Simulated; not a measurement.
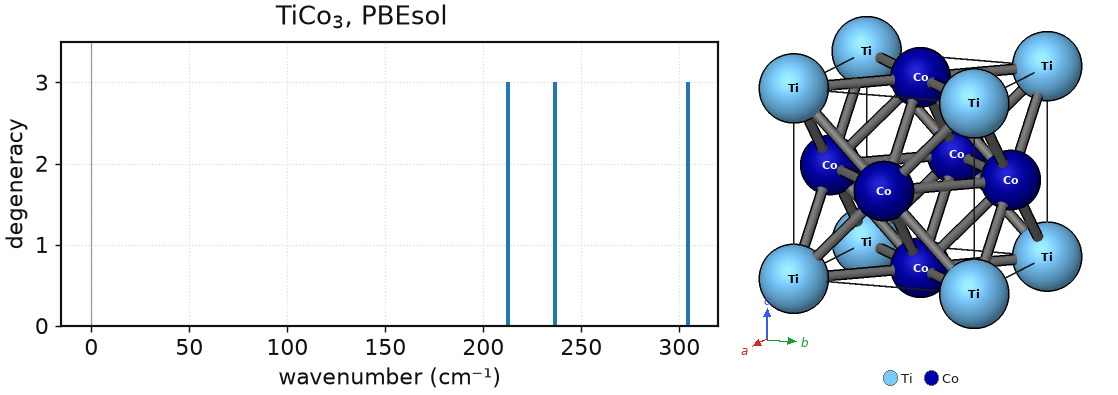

The picture above shows the zone-centre optical phonon frequencies (the three acoustic modes are left out) for TiCo₃, space group Pm-3m (No. 221). The conventional cell is drawn beside the plot.

Starting cell:
```
CELL_PARAMETERS angstrom
3.50454 0.00000 0.00000
0.00000 3.50454 0.00000
0.00000 0.00000 3.50454
ATOMIC_POSITIONS crystal
Ti 0.00000 0.00000 0.00000
Co 0.00000 0.50000 0.50000
Co 0.50000 0.00000 0.50000
Co 0.50000 0.50000 0.00000
```

How it was computed, with an electronic-structure code: harmonic phonon frequencies at the zone centre with atoms at rest in the given cell, without the long-range term of polar modes, the three translations left out, imaginary frequencies are negative; plane waves with PAW datasets, Γ-centred k mesh. Level: PBEsol, collinear spin.

wave cutoff 420 eV; k mesh 12×12×12; occupations Gaussian; smearing width 0.2 eV; pressure 5 GPa; phonon method linear response.

Question: Is the structure dynamically stable by these modes?

Answer: No frequency is imaginary, so the structure is stable to these displacements (zone-boundary modes weren't tested here).

Question: What is the highest frequency?

Answer: The highest mode lies at 304.6 cm⁻¹.

Question: List the optical modes with their degeneracies.

Answer: 212.7 (×3), 236.4 (×3), 304.6 (×3) cm⁻¹.

Caveats: metal sensitive to the k mesh.

Run time: the PBEsol phonon run behind this took 2.9 min of wall time on 2 threads of virtual AMD Turin (Zen 5), with a peak memory of 3.3 GiB. Launch command: `dft run input.yaml --threads 2 --pin off --max-ram 6144MiB --backend cpu --events-out ev --progress --plain --runs-dir out`. The host was shared, so the time is rough. The program was a development build.
